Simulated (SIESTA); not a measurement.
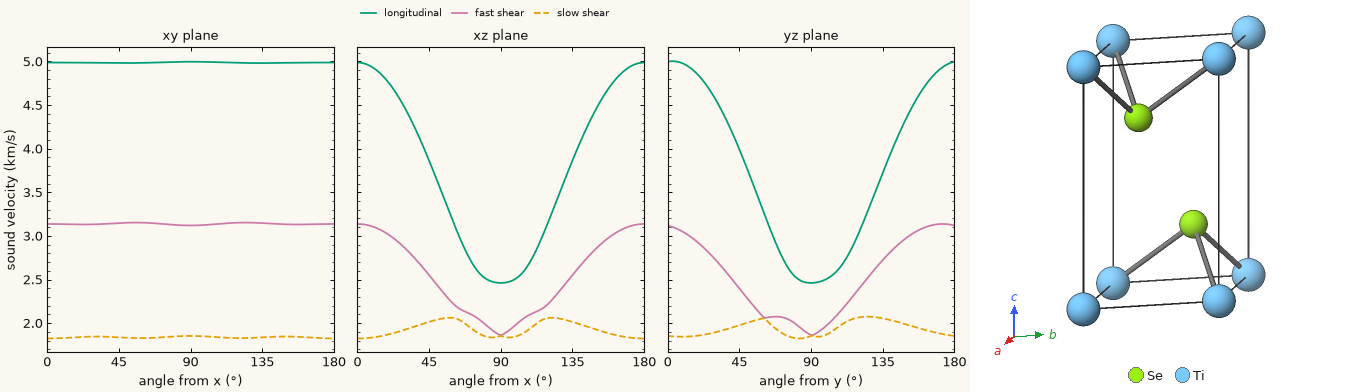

The plot gives the computed sound velocities against the direction of travel in the xy, xz and yz planes, from the elastic constants and the density for TiSe₂, space group P-3m1 (No. 164). The cell is drawn beside the plot.

Structure:
```xyz
3
Lattice="3.5029 -0.0002 -0.0001 -1.7516 3.0335 0.0001 -0.0001 0.0001 6.0666" Properties=species:S:1:pos:R:3 pbc="T T T"
Se    1.7513    1.0111    4.5085
Se   -0.0001    2.0223    1.5581
Ti    0.0000    0.0000    0.0000
```

Computed with SIESTA 5.4.2: DFT in numerical atomic orbitals with pseudopotentials, no spin polarisation; elastic constants in Voigt order on the axes of the given cell. Level: PBEsol.

```
         setting                                                                     value
          k mesh                                                                     7×7×4
     occupations                                                               Fermi–Dirac
  smearing width                                                                   0.05 eV
      potentials  PseudoDojo 0.4 standard, converted to PSML, two zetas on semicore shells
program settings                                             basis DZP, mesh cutoff 800 Ry
```

How fast does sound travel along the Cartesian axes?

Answer. Along x the longitudinal wave runs at 4.99 km/s and the transverse ones at 3.14 and 1.82 km/s; along y the longitudinal wave runs at 5.00 km/s and the transverse ones at 3.12 and 1.85 km/s; along z the longitudinal wave runs at 2.46 km/s and the transverse ones at 1.86 and 1.85 km/s; along x + y they run at 4.98, 3.15 and 1.84 km/s (density 5.3 g/cm³).

Caveats: mulliken charges of long orbitals.

Time and hardware: the PBEsol elastic-constant run behind this (3 atoms in its input) took 34 min (wall time) on one thread of Arm Neoverse V2. The host was shared with other jobs.
